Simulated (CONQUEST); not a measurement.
Density-of-states run of Li

- system: Li (P-1, 2 atoms in the cell)
- method: Kohn-Sham DFT of a periodic cell, PBE, PseudoDojo NC PBE, no spin polarisation (CONQUEST 1.3)

The structure derives from an entry of the Crystallography Open Database. It belongs to a series of runs on one base structure; here: atoms of the box moved at random by about 0.05 A.

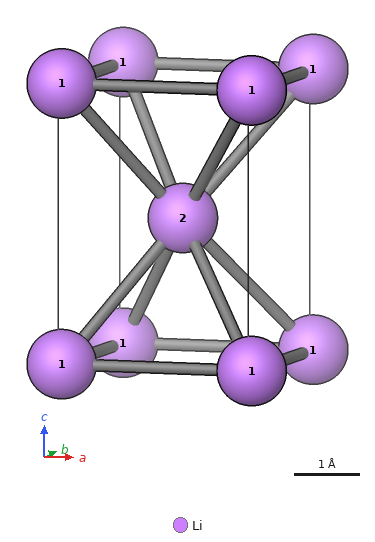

Fig. 1: The structure (ball-and-stick view of the cell of the calculation, seen slightly off an axis; atoms are numbered from 1 in the order of the input). Near neighbours in the crystal (not all of them lie inside the picture): Li has 12 Li at 3.06 to 3.17 Å.

Input
```
IO.Title Li
IO.Coordinates coords.dat
IO.FractionalAtomicCoords F
IO.Iprint 2
IO.Iprint_init 1
General.NumberOfSpecies 1
General.PseudopotentialType hamann
AtomMove.TypeOfRun static
AtomMove.FullStress T
Grid.GridCutoff 80
DM.SolutionMethod diagon
Diag.MPMesh T
Diag.GammaCentred T
Diag.MPMeshX 6
Diag.MPMeshY 6
Diag.MPMeshZ 5
Diag.kT 0.00183747
minE.SCTolerance 1e-6
SC.MaxIters 100
IO.AtomChargeOutput T
IO.writeDOS T
IO.write_proj_DOS T
%block ChemicalSpeciesLabel
1 6.940 Li
%endblock
```

Run on 1 thread of Intel Xeon (Granite Rapids), 64 GiB of memory available, shared host.

Command:
```bash
Conquest, then PostProcessCQ with the Process lines added to Conquest_input
```

What the program printed
```
Simulation cell dimensions:     5.8848 a0 x     5.8848 a0 x     8.3224 a0

      Atomic coordinates (a0)
         Atom         X         Y         Z  Species
            1    0.0810    0.0921    8.2902        1
            2    2.8883    3.0091    4.0846        1

         Monkhorst-Pack mesh:   6 x   6 x   5 gamma-centred
        This calculation includes non-local pseudopotentials,
         with a maximum core radius of     10.08002921

    Job title: Li
    Job to be run: static calculation

    Ground state search:
      Support functions represented with PAO basis
      1:1 PAO to SF mapping
      Non-spin-polarised electrons
      Solving for the K matrix using diagonalisation
      Using Fermi-Dirac smearing

    Integration grid size:     24 x   24 x   36

    Integration grid spacing:  0.245 a0 x 0.245 a0 x 0.231 a0

    Number of species:  1
    --------------------------------------------------------
    |   #  mass (au)  Charge (e)  SF Rad (a0)  NSF  Label  |
    --------------------------------------------------------
    |   1      6.940       3.000       10.544    6  Li     |
    --------------------------------------------------------
          SCF tolerance:                 0.00000100
          SCF iterations:               100

    The functional used will be GGA PBE96

           radial cut-off to be used is taken to be max PAO cut-off radius for this species:   10.080029

           greatest ang. mom. for making density from PAOs:  1
    Minimum blocs/proc is      324. Maximum blocs/proc is      324
    set_atom_dens: In set_atomic_density, electrons :       6.000000000000
 matrix_size & matrix_size_padH =           12          12

    Screened ion int: energy:      -7.126250946800 Ha

    new_SC_potl: Starting.  Tolerance:  0.10000E-05

    PulayMixSC: Starting Pulay mixing, A_up =  0.500 A_dn =  0.500
    PulayMixSC: Spin non-polarised calculation.
          Harris-Foulkes Energy            :       -14.401157084381897 Ha
          GroundState Energy (E-(1/2)TS)   :       -14.401394477978000 Ha
          Free Energy (E-TS)               :       -14.401631871574102 Ha
          DFT Total Energy                 :       -14.400737903745675 Ha
          Total number of electrons        :         5.999999999999988
    PulayMixSC: Pulay iteration     1 residual:              0.26245E-02
          Harris-Foulkes Energy            :       -14.400848685714390 Ha
          GroundState Energy (E-(1/2)TS)   :       -14.401086587065695 Ha
          Free Energy (E-TS)               :       -14.401324488417000 Ha
          DFT Total Energy                 :       -14.400754679338625 Ha
          Total number of electrons        :         6.000032727885936
    PulayMixSC: Pulay iteration     2 residual:              0.12276E-02
          Harris-Foulkes Energy            :       -14.400758480038464 Ha
          GroundState Energy (E-(1/2)TS)   :       -14.400996795423737 Ha
          Free Energy (E-TS)               :       -14.401235110809012 Ha
          DFT Total Energy                 :       -14.400758432550880 Ha
          Total number of electrons        :         6.000065027824632
    PulayMixSC: Pulay iteration     3 residual:              0.30296E-04
          Harris-Foulkes Energy            :       -14.400758303974390 Ha
          GroundState Energy (E-(1/2)TS)   :       -14.400996610258746 Ha
          Free Energy (E-TS)               :       -14.401234916543100 Ha
          DFT Total Energy                 :       -14.400758301176975 Ha
          Total number of electrons        :         6.000066629954764
    PulayMixSC: Pulay iteration     4 residual:              0.97271E-05
          Harris-Foulkes Energy            :       -14.400758380375400 Ha
          GroundState Energy (E-(1/2)TS)   :       -14.400996682712716 Ha
          Free Energy (E-TS)               :       -14.401234985050033 Ha
          DFT Total Energy                 :       -14.400758380376949 Ha
          Total number of electrons        :         6.000066723402641
    PulayMixSC: Pulay iteration     5 residual:              0.18697E-06
    PulayMixSC: Reached SCF tolerance of  0.18697E-06 after      5 iterations
      | Number of electrons      =         6.000067
      |* band energy as 2Tr[K.H] =        -8.309257777468002 Ha
      |  screened ion-ion energy =        -7.126250946800358 Ha
      |  Ha correction           =         0.086610405064630 Ha
      |  XC correction           =         0.948139902845726 Ha
      | GS Energy as E-(1/2)TS   =       -14.400996682712716 Ha
      | Free Energy as E-TS      =       -14.401234985050033 Ha
      |* Harris-Foulkes energy   =       -14.400758380375400 Ha
      |* DFT total energy        =       -14.400758380376949 Ha
      |  estimated accuracy      =         0.000000000001549 Ha
    get_E_and_F: Change in energy during last step of electronic optimisation: -0.76401E-07

    BIBLIOGRAPHY: Please consider citing the following references in the conquest.bib file

    CONQUEST:         Bowler2002pt, Miyazaki2004, Nakata2020
    Basis:            Bowler2019
    DM:               Bowler:2006xr
    Pseudopotentials: Hamann2013, Bowler2019
    XC functional:    Perdew1996
```

File coords.dat
```
    5.8847928441     0.0000000000     0.0000000000
    0.0000000000     5.8847928441     0.0000000000
    0.0000000000     0.0000000000     8.3223538529
2
  0.0809982887   0.0921028928  -0.0321742200 1 T T T
  2.8883328302   3.0091005490   4.0845863039 1 T T T
```

File PostProcessCQ.log
```
CONQUEST charge density conversion and STM image simulation

D. R. Bowler (UCL) and A. Nakata (NIMS)

  Creating projected density of states (pDOS); also generating DOS

  Calculating density of states (DOS)
    Reading k-points from eigenvalues file, not setting from input file
    Fermi level:     -0.22242 Ha   (=    -6.052 eV)
  Reading bands between   -0.100E+13Ha and    0.100E+13Ha
  Bands     1 to    12 were written out by CONQUEST
  DOS lower limit set by user:     -0.82240 Ha
  DOS upper limit set by user:      0.17760 Ha
  Sigma set by user:     0.003000 Ha
  Dividing DOS into   401 bins of width     0.002560 Ha
 iDOS_low is    2.0000000035999950
  DOS between      -0.834 Ha and Ef integrates to        2.000 electrons
  DOS between      -0.834 Ha and       0.190 Ha integrates to       13.452 electrons

  Calculating projected density of states (DOS)
    Resolving in l
    Producing pDOS for all atoms in cell
  Opening block file: hilbert_make_blk.dat
  Original run on        1 processors
  Results of integrating pDOS between      -0.834 and       0.190 Ha (electrons per atom).
       Atom       Total        l=0        l=1        l=2
          1       1.000      0.081      0.919
          2       1.000      0.081      0.919
  Integrated pDOS:       2.000 electrons
```

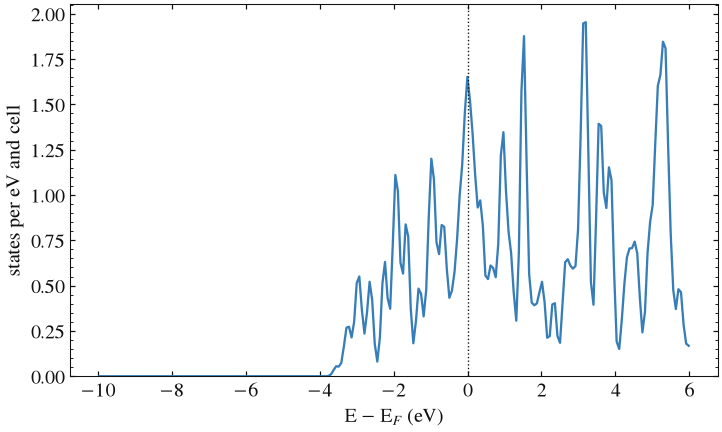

Fig. 2: Density of states from the levels on the mesh of the run, whose fine structure reflects that mesh, with energies from the Fermi level of the run. At the top of the window the curve may fall because the computed bands end.

Results in brief

| quantity | value |
| --- | --- |
| outcome | converged |
| space group (tolerance 0.01 Å) | P-1 (2) |
| electrons treated | 6 |
| free energy | −391.8776 eV |
| Fermi energy of the self-consistent step | −6.052 eV |
| gap on the k-point mesh | none (metallic) |
| wall time | 4.9 s |
| peak memory | 0.16 GiB |
